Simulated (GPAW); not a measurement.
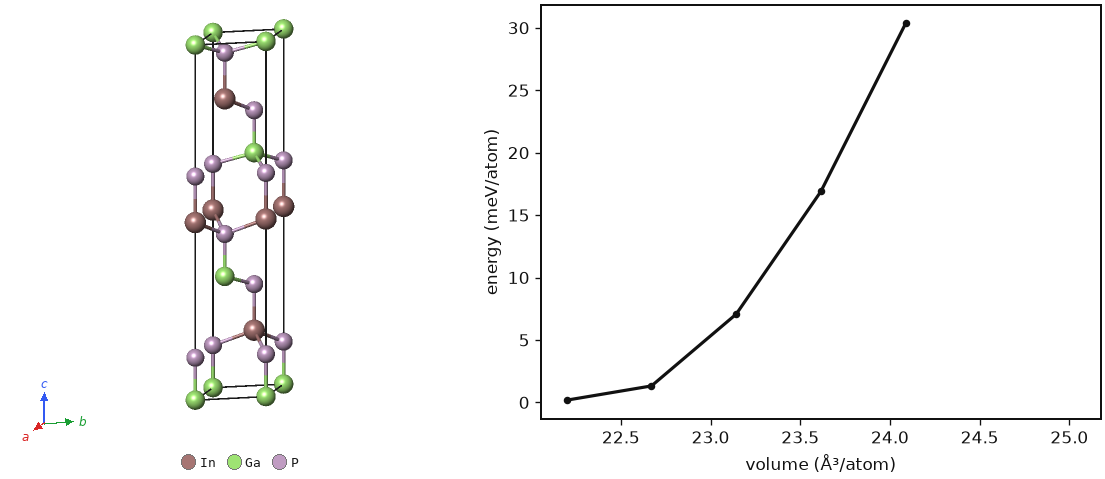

The plot gives the computed energy against volume for InGaP₂, space group R3m (No. 160). The conventional cell is drawn beside the plot.

Cell as given: a = 7.035 Å, b = 7.035 Å, c = 7.035 Å, α = 33.50°, β = 33.50°, γ = 33.50°; 4 atoms.

Computed with GPAW 26.7.0: PAW DFT in plane waves, on a grid or in atomic orbitals, no spin polarisation; energies at scaled volumes of the given cell, shape and fractions fixed, counted from the fit's minimum, third-order Birch-Murnaghan fit. Level: LDA.

```csv
setting,value
k mesh,5×5×5
occupations,Fermi–Dirac
smearing width,0.05 eV
potentials,GPAW PAW data sets (gpaw data 1.2.1)
wave cutoff,600 eV
program settings,basis pw
```

The points at volume 24.56 Å³/atom and 25.03 Å³/atom are left out of the plot. What values does the calculation give there?

```
volume (Å³/atom)  energy (meV/atom)
           24.56              46.95
           25.03              66.30
```

Limits of the calculation: the atomic fractions, and in a volume scan the shape, are frozen while scaling, which makes layered, chain and framework solids too stiff.

The LDA equation of state behind this (4 atoms in its input) took 6.6 min (wall time) on one thread of Arm Neoverse V2. The host was shared, so the time is rough.
